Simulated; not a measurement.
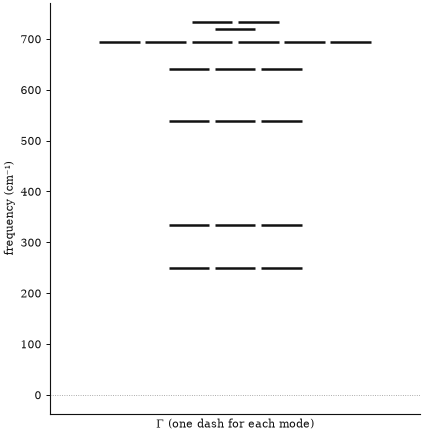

The picture above shows the zone-centre optical phonon frequencies (the three acoustic modes are left out) for Al₃GaN₄, space group P-43m (No. 215).

Structure:
```yaml
crystal:
  lattice:
    - [4.34089, 0.00000, 0.00000]
    - [0.00000, 4.34089, 0.00000]
    - [0.00000, 0.00000, 4.34089]
  atoms:
    - { symbol: Al, position: [0.50000, 0.50000, 0.00000] }
    - { symbol: Al, position: [0.50000, 0.00000, 0.50000] }
    - { symbol: Al, position: [0.00000, 0.50000, 0.50000] }
    - { symbol: Ga, position: [0.00000, 0.00000, 0.00000] }
    - { symbol: N, position: [0.74486, 0.74486, 0.25514] }
    - { symbol: N, position: [0.74486, 0.25514, 0.74486] }
    - { symbol: N, position: [0.25514, 0.74486, 0.74486] }
    - { symbol: N, position: [0.25514, 0.25514, 0.25514] }
```

Computed with an electronic-structure code: harmonic phonon frequencies at the zone centre with atoms at rest in the given cell, without the long-range term of polar modes, the three translations left out, imaginary frequencies are negative; plane waves with PAW datasets, Γ-centred k mesh. Level: LDA, no spin polarisation.

```csv
setting,value
wave cutoff,420 eV
k mesh,6×6×6
occupations,fixed
volume relative to the relaxed cell,0.98
phonon method,linear response
```

This calculation gives: highest mode 733.6 cm⁻¹ and lowest optical mode 248.9 cm⁻¹.

Now the cell is expanded by 4.1 % in volume, to 10.64 Å³/atom. How do these quantities change?

The highest mode falls from 733.6 to 700.6 cm⁻¹ (−4.5 %) and the lowest optical mode falls from 248.9 to 247.5 cm⁻¹ (−0.6 %). The shift of the highest mode amounts to a Grüneisen parameter of 1.15.

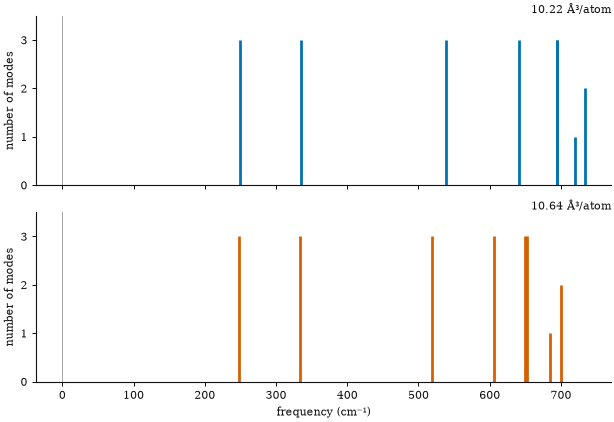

The two results together.

Of two timed runs behind this (LDA phonon), the shorter took 1.7 min of wall time and the longer 1.8 min, on 2 threads of virtual AMD Turin (Zen 5). Launch command: `dft run input.yaml --threads 2 --pin off --max-ram 6144MiB --backend cpu --events-out ev --progress --plain --runs-dir out`. The hosts were shared, and the program was a development build.
